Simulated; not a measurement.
Al₁₀Ga₉N₁₇ (cell charge −2, with a compensating background) (cell with a defect)

Input

```
crystal:
  lattice:
    - [1.0e-10, 5.4944476069, -5.1427755738]
    - [4.7583312073, -2.7472238035, -5.1427755738]
    - [-4.7583312073, -2.7472238034, -5.1427755738]
  atoms:
    - { symbol: Al, position: [-0.0031902809, -0.0047783132, -0.0047783132] }
    - { symbol: Al, position: [0.3310761783, 0.6644095116, 0.0008053601] }
    - { symbol: Al, position: [-0.0047705249, 0.3285628084, 0.7142947331] }
    - { symbol: Al, position: [0.6618883534, 0.3301430524, -0.0047783132] }
    - { symbol: Al, position: [0.3310761783, 0.0008053601, 0.6644095116] }
    - { symbol: Al, position: [-0.0047705249, 0.7142947331, 0.3285628084] }
    - { symbol: Al, position: [0.6674720268, 0.6644095116, 0.6644095116] }
    - { symbol: Al, position: [0.3809613998, 0.3285628084, 0.3285628084] }
    - { symbol: Al, position: [0.6618883534, -0.0047783132, 0.3301430524] }
    - { symbol: Ga, position: [0.9275677433, 0.2609010766, 0.2609010766] }
    - { symbol: Ga, position: [0.2805959192, 0.9545743408, 0.2748456791] }
    - { symbol: Ga, position: [0.9415123458, 0.6139292525, 0.9545743408] }
    - { symbol: Ga, position: [0.6212410075, 0.6139292525, 0.2748456791] }
    - { symbol: Ga, position: [0.2805959192, 0.2748456791, 0.9545743408] }
    - { symbol: Ga, position: [0.9415123458, 0.9545743408, 0.6139292525] }
    - { symbol: Ga, position: [0.6074311193, 0.9407644526, 0.9407644526] }
    - { symbol: Ga, position: [0.2735264869, 0.6068598203, 0.6068598203] }
    - { symbol: Ga, position: [0.6212410075, 0.2748456791, 0.6139292525] }
    - { symbol: Al, position: [0.0709457285, 0.4042790618, 0.4042790618] }
    - { symbol: "N", position: [0.4141528528, 0.0688093421, 0.4047403691] }
    - { symbol: "N", position: [0.0714070358, 0.7474861861, 0.0688093421] }
    - { symbol: "N", position: [0.7354760088, 0.7474861861, 0.4047403691] }
    - { symbol: "N", position: [0.4141528528, 0.4047403691, 0.0688093421] }
    - { symbol: "N", position: [0.0714070358, 0.0688093421, 0.7474861861] }
    - { symbol: "N", position: [0.7374817452, 0.0708150786, 0.0708150786] }
    - { symbol: "N", position: [0.4063707565, 0.7397040898, 0.7397040898] }
    - { symbol: "N", position: [0.7354760088, 0.4047403691, 0.7474861861] }
    - { symbol: "N", position: [0.1242407356, 0.1105196514, 0.1105196514] }
    - { symbol: "N", position: [0.4555609165, 0.7888942498, 0.1250152173] }
    - { symbol: "N", position: [0.1286412365, 0.4619745698, 0.8117086631] }
    - { symbol: "N", position: [0.7771863181, 0.4575740689, 0.1105196514] }
    - { symbol: "N", position: [0.4555609165, 0.1250152173, 0.7888942498] }
    - { symbol: "N", position: [0.1286412365, 0.8117086631, 0.4619745698] }
    - { symbol: "N", position: [0.791681884, 0.7888942498, 0.7888942498] }
    - { symbol: "N", position: [0.4783753297, 0.4619745698, 0.4619745698] }
    - { symbol: "N", position: [0.7771863181, 0.1105196514, 0.4575740689] }
  host:
    lattice:
      - [3.1722208049, 0.0, 0.0]
      - [-1.5861104024, 2.7472238034, 0.0]
      - [0.0, 0.0, 5.1427755738]
    atoms:
      - { symbol: Al, position: [0.0, 0.0, 0.9992953872] }
      - { symbol: Ga, position: [0.6666666667, 0.3333333333, 0.4972710445] }
      - { symbol: "N", position: [0.6666666667, 0.3333333333, 0.1116634303] }
      - { symbol: "N", position: [0.0, 0.0, 0.628170148] }
total_charge: -2
basis:
  ecutwfc: 420
  xc_grid: 2
kpoints:
  mp_grid: { grid: [2, 2, 2], shift: [0.0, 0.0, 0.0] }
hamiltonian:
  xc: pbe
scf:
  occupations: { method: gaussian, width: 0.01 }
output:
  forces: true
  stress: false
  eigenvalues: true
  charged_corrections:
    defect_position: [0.07388997, 0.4072233, 0.4072233]
    epsilon: [[9.3114, 0.0, 0.0], [0.0, 9.3114, 0.0], [0.0, 0.0, 10.5144]]
  write_density: true
  write_potential: true
  elf: true
  volumetric_format: npy
relax:
  adjacent_minimum: "off"
  f_tol: 0.025
  max_steps: 45
```

Run with:

```sh
dft run input.yaml --threads 4 --pin off --max-ram 8192MiB --backend cpu --events-out ev --progress --plain --runs-dir out
```

The fields are those of the relaxed geometry.

All numbers below come from an electronic-structure code, DFT PBE, scalar-relativistic, plane waves, PAW.

### What will maps of the valence pseudo-density and electron localisation function show?

Al–N (1.84 Å): ρ at the midpoint is about 0.76 e/Å³; the ELF peaks at about 0.90 between the atoms.
Al–Al (2.24 Å): ρ is about 0.49 e/Å³ halfway; the ELF peaks at about 0.95 between the atoms.
Al–N (1.90 Å): ρ at the midpoint is about 0.68 e/Å³; the ELF peaks at about 0.90 between the atoms.
Ga–N (1.99 Å): ρ at the midpoint is about 0.68 e/Å³; the ELF peaks at about 0.85 in the valence shell of N, 0.6 Å from its nucleus, and is about 0.40 at the midpoint.

### Does the calculation give a band gap?

It has no gap at the Fermi level at this level of theory.

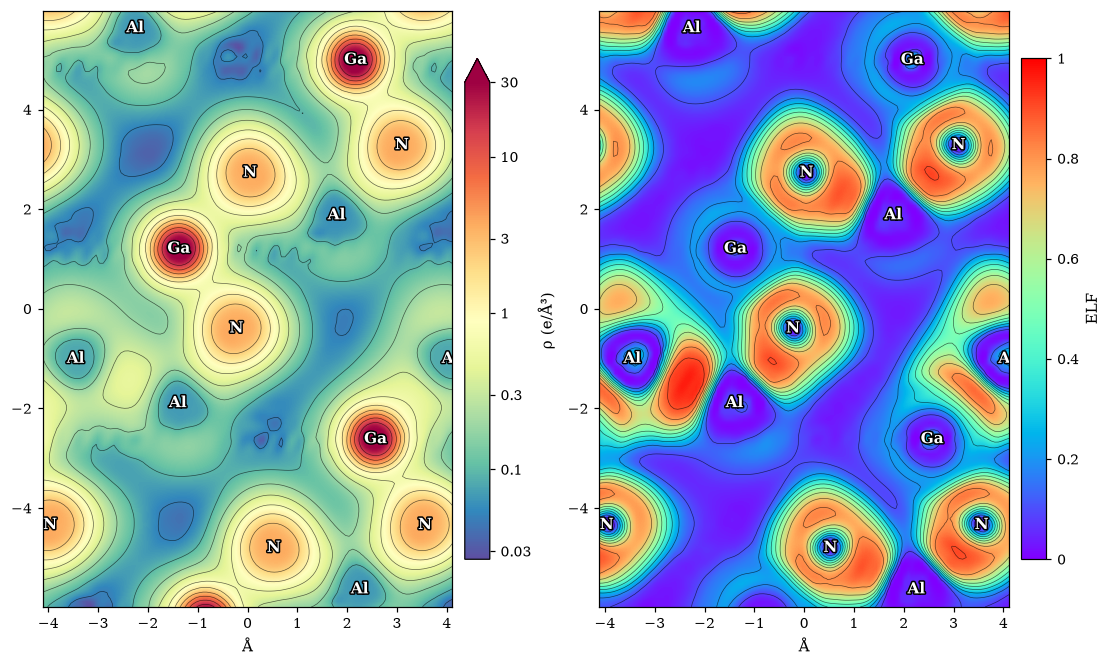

Computed valence pseudo-density and electron localisation function on the (011̄) plane of the calculation cell, in this order. 

Core electrons are frozen (PAW), and the valence fields are smoothed inside the atomic spheres.

The PBE relaxation behind this (36 atoms in its input) needed 67 s of wall time on 4 threads of Arm Neoverse N1, with a peak memory of 1.4 GiB. The machine was shared, so the time is rough. The program was a development build.
